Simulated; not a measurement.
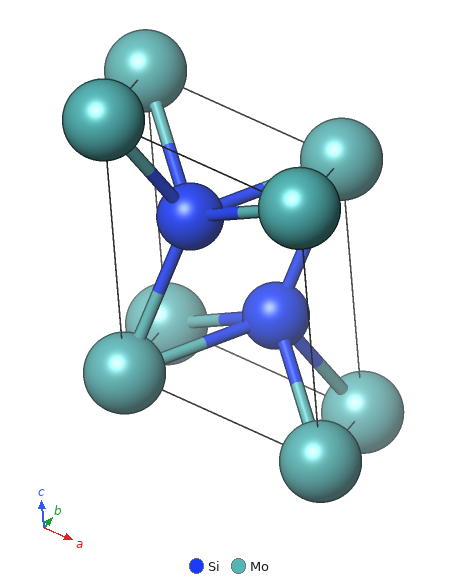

The figure gives a ball-and-stick picture of the atoms, viewed slightly off an axis. Atoms at the boundary of the cell (the run's own, in a reduced setting) (the box) are drawn once for each face, edge or corner they touch.

```xyz
3
Lattice="3.2168 0.0000 0.0000 0.0000 3.2168 0.0000 -1.6084 -1.6084 3.9365" Properties=species:S:1:pos:R:3 pbc="T T T"
Si    0.0000    0.0000    2.6382
Si    1.6084    1.6084    1.2983
Mo    0.0000    0.0000    0.0000
```

Theory: DFT PBEsol, scalar-relativistic, plane waves, PAW. Numerical settings: plane-wave cutoff 420 eV, k-points about 0.15 Å⁻¹ apart, Gaussian smearing of 0.1 eV, no spin polarisation.

### Give the Bader charge of each element.

Si -0.04 e; Mo +0.08 e. Little charge moves, as in a metallic or covalent solid.

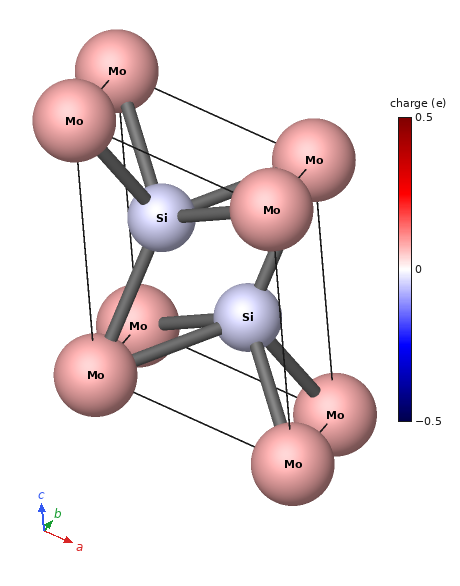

The atoms coloured by those charges.

The cell started as a structure as deposited in the Crystallography Open Database. Earlier steps of the study may have refined or changed the cell and positions. It went into a calculation with the program.

At this level of theory the cell isn't at rest (stretched, at -5 GPa), so its distances can differ from those at equilibrium, the more so the softer the solid.

The PBEsol single point behind this (3 atoms in its input) took 67 s on one thread of Intel Xeon Platinum 8488C (Sapphire Rapids), with a peak memory of 0.9 GiB. Command: `dft run input.yaml --threads 1 --pin off --max-ram 2560MiB --backend cpu --events-out ev --progress --plain --runs-dir out`. The host was shared, so the time is rough. The program was a development build.
